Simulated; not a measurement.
System: GeS.

The calculation's input:

```
crystal:
  lattice:
    - [10.44, 0.0, 0.0]
    - [0.0, 3.65, 0.0]
    - [0.0, 0.0, 4.3]
  atoms:
    - { symbol: Ge, position: [0.121, 0.25, 0.106] }
    - { symbol: Ge, position: [0.879, 0.75, 0.894] }
    - { symbol: Ge, position: [0.379, 0.75, 0.606] }
    - { symbol: Ge, position: [0.621, 0.25, 0.394] }
    - { symbol: S, position: [0.852, 0.25, 0.503] }
    - { symbol: S, position: [0.148, 0.75, 0.497] }
    - { symbol: S, position: [0.648, 0.75, 0.003] }
    - { symbol: S, position: [0.352, 0.25, 0.997] }
basis:
  ecutwfc: 500
kpoints:
  mp_grid: { grid: [4, 8, 6] }
hamiltonian:
  xc: r2scan
scf:
  occupations: { method: gaussian, width: 0.02 }
output:
  forces: true
  stress: true
  eigenvalues: true
  write_density: true
  write_potential: true
  elf: true
  volumetric_format: npy
relax:
  adjacent_minimum: "off"
  f_tol: 0.005
  max_steps: 80
  cell: { stress_tol: 0.05 }
```

Launched as:

```sh
dft run input.yaml --threads 2 --pin off --max-ram 5120MiB --backend cpu --events-out ev --progress --plain --runs-dir out
```

Below, planes, directions and counts refer to the conventional cell (a = 10.83 Å, b = 3.59 Å, c = 4.55 Å, α = 90.00°, β = 90.00°, γ = 90.00°).

The fields are those of the run's last geometry, not of the input's.

Space group Pnma.

Theory: DFT r2SCAN, scalar-relativistic, plane waves, PAW.

Q: Predict the electron localisation function between the atoms.

A: Ge–S (2.44 Å): the ELF peaks at about 0.90 in the valence shell of S, 0.9 Å from its nucleus, and is about 0.70 at the midpoint.

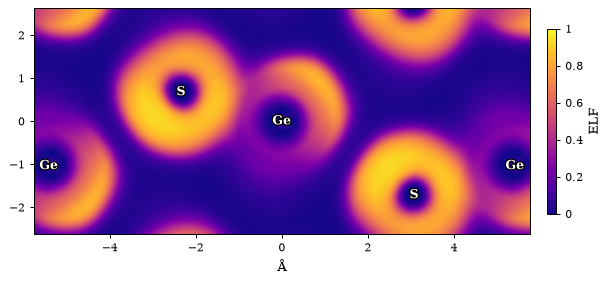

Computed electron localisation function on the (010) plane of the conventional cell. 

A run of the r2SCAN cell relaxation behind this (8 atoms in its input) needed 2.1 min (wall time) on 2 threads of Intel Xeon 6975P-C (Granite Rapids), with a peak memory of 1.1 GiB. The host was shared, and the program was a development build.
